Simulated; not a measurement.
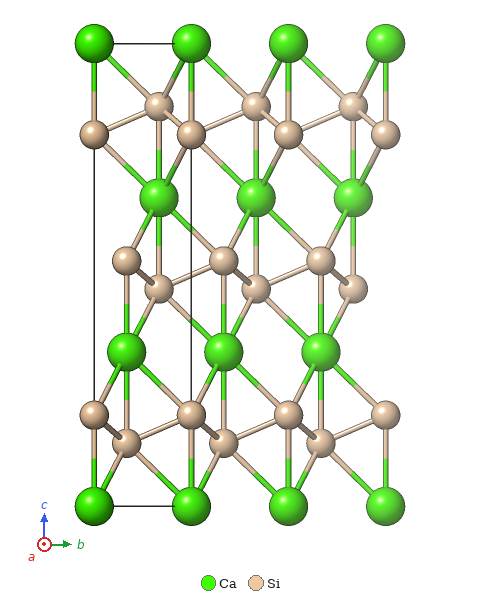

The picture looks along a close-packed row of the hexagonal mesh; c points upwards. Every atom sits on one of the three columns of the mesh; call them A, B, C in the order in which they first turn up. The sequence starts with the first layer at or above the cell's origin.

The compound is CaSi2, taken as the end point of a relaxation at fixed volume with the program, DFT PBE, scalar-relativistic, plane waves, PAW.

Question: List the layers of one repeat.

Answer: Ca(A) – Si(B) – Si(A) – Ca(B) – Si(C) – Si(B) – Ca(C) – Si(A) – Si(C) (nine layers in 16.02 Å).

Cost: the PBE fixed-volume relaxation behind this (3 atoms in its input) took 42 s of wall time on one thread of Arm Neoverse V1, with a peak memory of 0.45 GiB. The host was shared, so the time is rough. The program was a development build.
